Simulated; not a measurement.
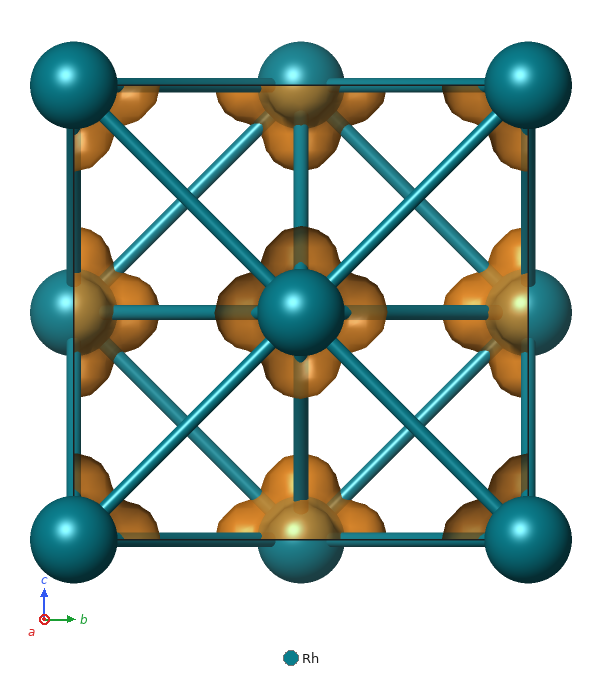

Rh. Density of the Kohn–Sham states from −1.2 to 0.0 eV about the Fermi level (the filled states just under the Fermi level), scaled to one electron a cell: orange surface at 0.3 1/Å³, in the conventional cell seen along the a axis.

Space group Fm-3m; the calculation finds a residual pressure of about −4 GPa at this fixed cell.

Method: DFT PBEsol, scalar-relativistic, plane waves, PAW.

The plotted fields are those of the smooth pseudo-waves, so they aren't physical inside the PAW spheres.

Which atoms and orbitals make up these states?

Projected on a minimal set of atomic orbitals (Löwdin), they are Rh 4d (over 95 %).

Run time: 2 s on 2 threads of Arm Neoverse N1, on a shared host, peak memory 0.27 GiB.
